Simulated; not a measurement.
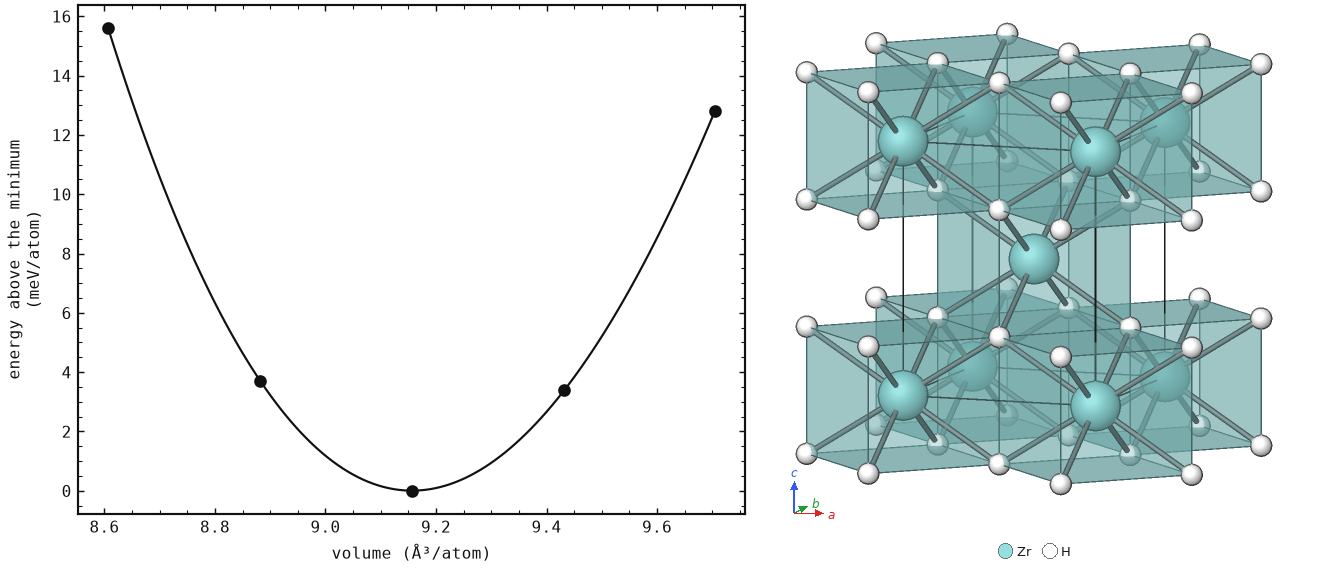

The plot gives the computed energy above the minimum against volume for ZrH₂, space group I4/mmm (No. 139). The conventional cell is drawn beside the plot.

Structure:
```yaml
crystal:
  lattice:
    - [-1.76095, 1.76095, 2.21451]
    - [1.76095, -1.76095, 2.21451]
    - [1.76095, 1.76095, -2.21451]
  atoms:
    - { symbol: Zr, position: [0.00000, 0.00000, 0.00000] }
    - { symbol: H, position: [0.75000, 0.25000, 0.50000] }
    - { symbol: H, position: [0.25000, 0.75000, 0.50000] }
```

Computed with an electronic-structure code: third-order Birch-Murnaghan fit to density functional energies at scaled volumes of the given relaxed cell, shape and atoms relaxed at each volume (as far as symmetry leaves them free); energies count from the fitted minimum; plane waves with PAW datasets, Γ-centred k mesh. Level: r2SCAN, no spin polarisation.

- wave cutoff: 500 eV
- k mesh: 16×16×16
- occupations: Gaussian
- smearing width: 0.1 eV

From this curve and the settings, what does the calculation give for the pressure at the same points?

The pressure falls from 9.52 GPa at volume 8.607 Å³/atom to −7.13 GPa at 9.705 Å³/atom, and changes sign near 9.16 Å³/atom.

| volume (Å³/atom) | pressure (GPa) |
| --- | --- |
| 8.607 | 9.52 |
| 8.881 | 4.43 |
| 9.156 | 0.01 |
| 9.431 | −3.81 |
| 9.705 | −7.13 |

Wall times with 3 atoms in the input, where recorded: r2SCAN fixed-volume relaxation (4 runs), 55 to 71 s each; r2SCAN cell relaxation, 86 s. They ran on one thread of Arm Neoverse V1. The times give a sense of scale, and aren't a controlled comparison. The hosts were shared, so the times are rough. The program was a development build.
